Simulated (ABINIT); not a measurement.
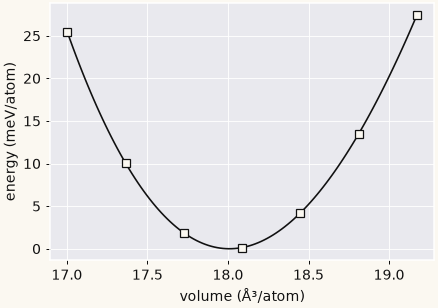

The picture above shows the energy against volume.

Method: plane-wave DFT, no spin polarisation; energies at scaled volumes of the given cell, shape and fractions fixed, counted from the fit's minimum, third-order Birch-Murnaghan fit (ABINIT 10.8.3). Level: BP86.

**For which of these solids was it computed?**
A. Rh, Fm-3m (No. 225)
B. YSb, Fm-3m (No. 225)
C. ZrS, Fm-3m (No. 225)

C, ZrS: energy from 0.13 meV/atom to 27.47 meV/atom, V0 18.01 Å³/atom, B0 131 GPa. The others give: Rh, energy from 1 meV/atom to 112 meV/atom, V0 14.13 Å³/atom, B0 262 GPa; YSb, energy from 0.47 meV/atom to 31.24 meV/atom, V0 29.97 Å³/atom, B0 60 GPa.

For Rh, limits of the calculation: pressures at fixed basis lie under the slope of the energies.

For YSb, limits of the calculation: pressures at fixed basis lie under the slope of the energies.

For ZrS, limits of the calculation: pressures at fixed basis lie under the slope of the energies.

Timing: 3 timed runs behind this (BP86 equation of state) took 76 s to 2.3 min of wall time each, on one thread of Arm Neoverse V1 or Arm Neoverse V2. Launch command: `abinit run.abi > log 2>&1`. The hosts were shared with other jobs.
